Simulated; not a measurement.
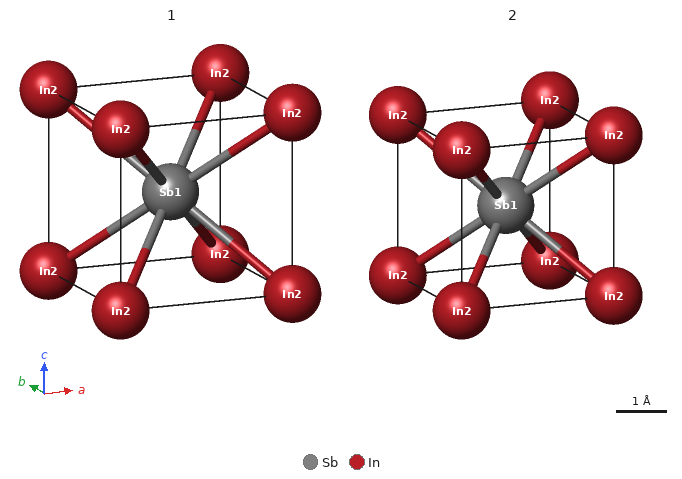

Two geometries of a crystal of InSb (a generated structure, set up in Pm-3m) (coarse preliminary run), drawn at one scale. One is the start of a relaxation, the other its converged end. Style: ball-and-stick. Shown: the cell of the calculation, slightly off an axis.

Computed with DFT PBE, scalar-relativistic, plane waves, PAW. Set-up: plane-wave cutoff 420 eV; k-point mesh 6 × 6 × 6; occupations gaussian; smearing width 0.1 eV; no spin polarisation; cell and atoms relaxed; force threshold 0.05 eV/Å; at most 60 steps.

Which geometry has the lower energy?

Answer. Structure 1 is the relaxed one. Case: Y → Sb on all its sites, cell and atoms relaxed. No atom moves by more than 0.005 Å relative to the cell. The volume changes by +44.2 %, with a = b = c 3.359 → 3.795 Å (+13.0 %). Near-neighbour distances that change, for instance: Sb1–In2 2.909 → 3.287 Å. The space group stays Pm-3m (No. 221). After 5 accepted moves (7 points after the start) the energy has fallen by 776 meV per atom. All forces vanish by symmetry, so only the cell relaxes. Pressure: 42.19 GPa at the start and 0.19 GPa at the end. At 2 points the geometry stayed and the basis and grid were re-selected for the new cell (energy shift of 10.5 meV per atom at most each time).

The PBE cell relaxation behind this (2 atoms in its input) took 9.7 s (wall time) on one thread (processor not recorded). Command: `dft run input.yaml --threads 1 --pin off --max-ram 1331MiB --backend cpu --events-out ev --progress --plain --runs-dir out`. The program was a development build.
